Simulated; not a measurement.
The coordinates of a crystal:

```
Mo W
1.0
     3.27117    0.00000    0.00000
     0.00000    4.81822    0.00000
     0.00000    0.00000    4.49027
Mo W
2 2
Direct
  0.00000 0.00000 0.00000
  0.50000 0.50000 0.00000
  0.50000 0.00000 0.50000
  0.00000 0.50000 0.50000
```

Give a crystallographic description of this input.

Answer. The formula is MoW. The lattice is base-centred orthorhombic and the space group Cmmm (No. 65). Counting shared atoms by their share gives 2 Mo, 2 W, or 4 atoms. Each Mo atom is coordinated by four W and four Mo in a cubic arrangement (2.78 Å to W, 2.91 Å to Mo). Each W atom is coordinated by four Mo and four W in a cubic arrangement (2.78 Å to Mo, 2.91 Å to W). Not all metal-metal contacts are counted. The bonds build a three-dimensional framework.

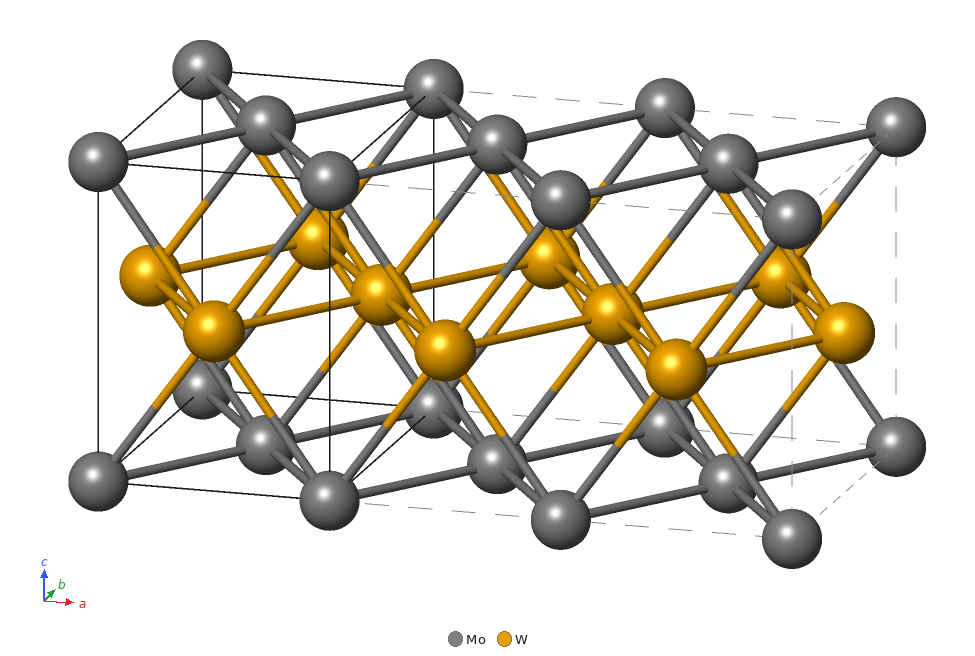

The crystal in a ball-and-stick representation, seen slightly off an axis. The picture spans 3×1×1 cells, one conventional unit cell being drawn with solid lines. Colours: molybdenum grey, tungsten orange.

The structure comes from a structure listed in the Materials Project. The cell was then strained or its atoms displaced on purpose. It was run through an electronic-structure code as a DFT input.

At this level of theory the cell isn't at rest (stretched, at -29 GPa), so its distances can differ from those at equilibrium, the more so the softer the solid.

Cost: the PBEsol single point behind this (2 atoms in its input) took 17 s of wall time on one thread (processor not recorded). The program was a development build.
